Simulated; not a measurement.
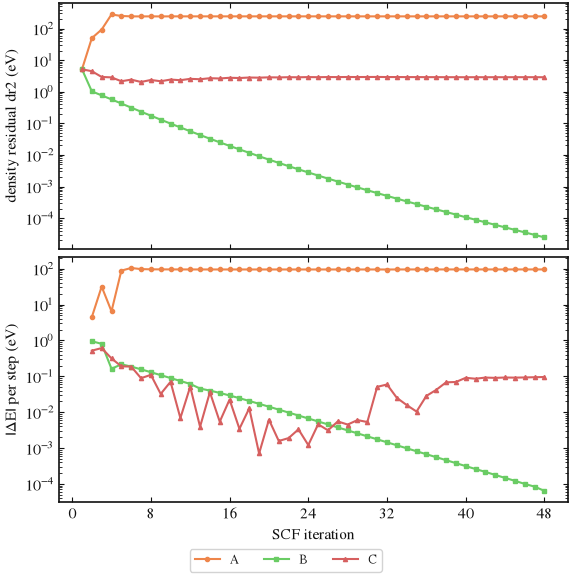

Several SCF runs on one cell, each with SCF settings of its own.
PrH2 (Fm-3m, 3 atoms in the cell); DFT, PBE, PAW, plane waves, scalar-relativistic; cutoff 420 eV, 8×8×8 k-mesh, Gaussian smearing of 0.1 eV, collinear spins.
Iteration limit: 50, of which the program keeps up to two back for a closing SCF.

A: linear mixing, beta 0.5, no preconditioner
B: linear mixing, beta 0.1, no preconditioner
C: linear mixing, beta 0.2, no preconditioner

Which runs converged, and in how many iterations?

Run A stopped unconverged after 48 (the residual grew by about 2 orders of magnitude and ended in a two-step oscillation). Run B stopped unconverged after 48 (slow but unfinished convergence). Run C stopped unconverged after 48 (a two-step oscillation).

Run times: 3 timed runs behind this (inputs of 3 atoms; all unconverged or failed) lasted 3.6 to 9.1 s of wall time each, on 2 threads of Arm Neoverse V1. The hosts were shared, so the times are rough. The program was a development build.
